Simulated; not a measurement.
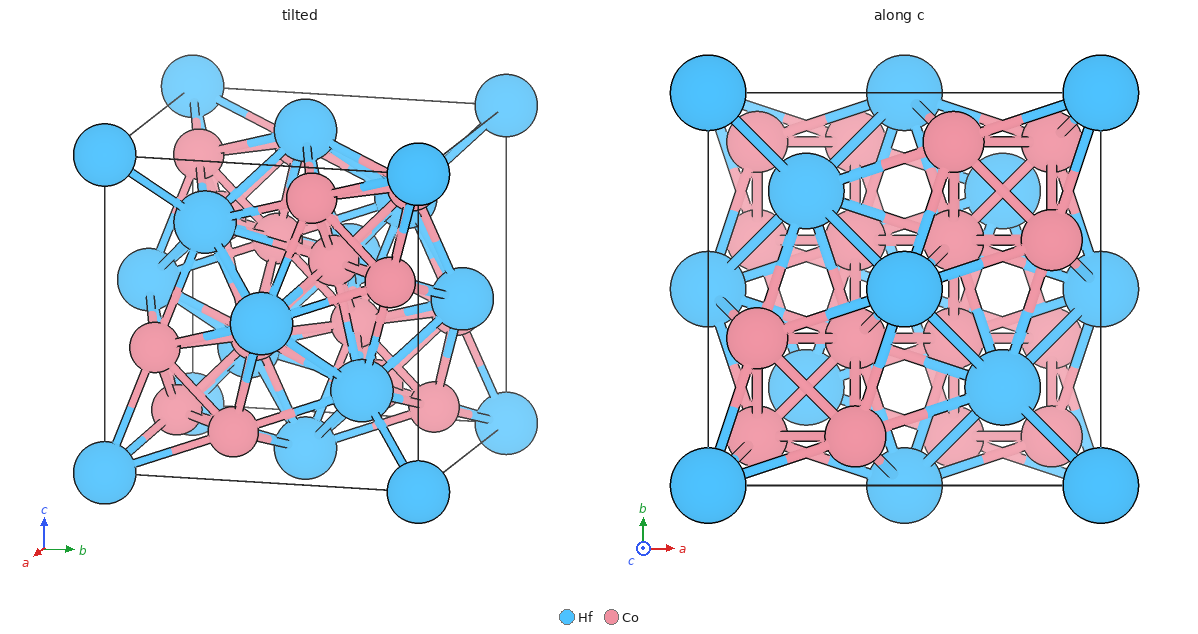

Shown here is a ball-and-stick view of the crystal, taken slightly off an axis and along the c axis. The wireframe shows the conventional unit cell. Cell: a = 6.890 Å, b = 6.890 Å, c = 6.890 Å, α = 90.00°, β = 90.00°, γ = 90.00°.

Describe the arrangement of the atoms.

- The formula is HfCo2.
- The lattice is face-centred cubic and the space group Fd-3m (No. 227).
- It belongs to the family called cubic Laves phase (C15, MgCu₂ type).
- One cell contains 8 Hf, 16 Co, 24 atoms in all.
- The coordination shell of Hf holds twelve Co and four Hf (about 2.9 Å to Co, 3.0 Å to Hf). Co is coordinated by six Hf and six Co (about 2.9 Å to Hf, 2.4 Å to Co).
- The bonds build a three-dimensional framework.

The model was built from a structure as deposited in the Crystallography Open Database. Earlier steps of the study, as a rule a relaxation of our own, may have changed the cell and positions, so they can lie some per cent off the listed ones. The program was used for an electronic-structure calculation on it.

Cost: a run of the r2SCAN single point behind this (6 atoms in its input) needed 3.3 min (wall time) on one thread of Arm Neoverse V1, with a peak memory of 0.96 GiB. The host was shared, so the time is rough. The program was a development build.
